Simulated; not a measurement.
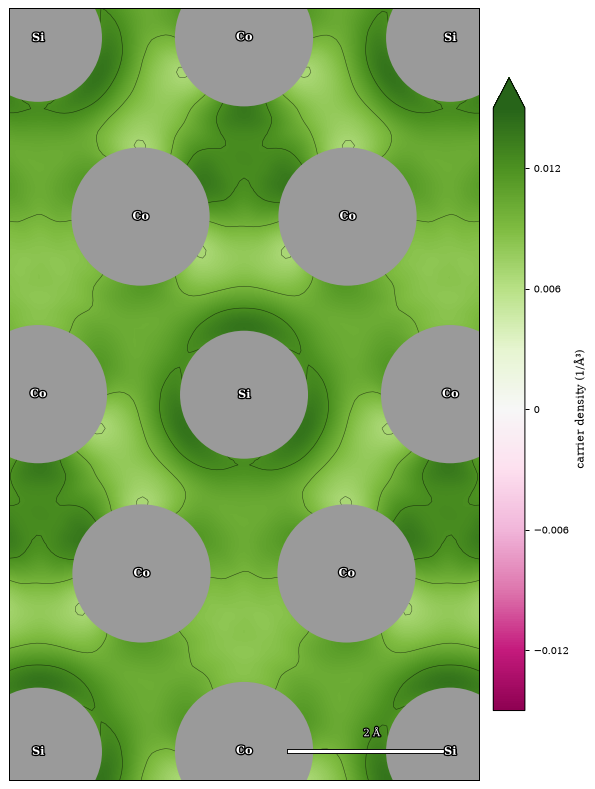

Figure. Co₃Si. Where the hole sits when 0.2 electron is taken from the 8-atom cell of the calculation (uniform compensating background, atoms fixed); the change of density for each carrier, counted positive where the carrier is: a map on the (001) plane of the conventional cell, with grey discs over the atomic cores. Cores are masked to 0.8 Å (Co) and 0.8 Å (Si).

Space group P6_3/mmc; the calculation finds a residual pressure of about −4 GPa at this fixed cell; computed without spin polarisation. The cell comes from a database of computed structures, not from a measurement.

Theory: DFT PBE, scalar-relativistic, plane waves, PAW.

Core electrons are frozen (PAW), so the fields are smoothed inside the atomic spheres.

> Describe the change of density.

Summed over atomic cells sized by the Bader volumes, the hole divides as Co about 75 % and Si about 25 %; these cells fill 75 % (Co) and 25 % (Si) of the volume, so no element is strongly preferred.
Over the whole cell, outside the cores, it is densest at the edge of the masked cores of Co and Si.
The counter-flow of charge adds up to under 0.1 e for each carrier.
These are shares of the net change, screening included; the states that take the carrier can be more concentrated.

Run times: 60 s (hole) and 62 s (base cell), on 2 threads of Intel(R) Xeon(R) Platinum 8259CL CPU @ 2.50GHz (Skylake/Cascade Lake), on a shared host.
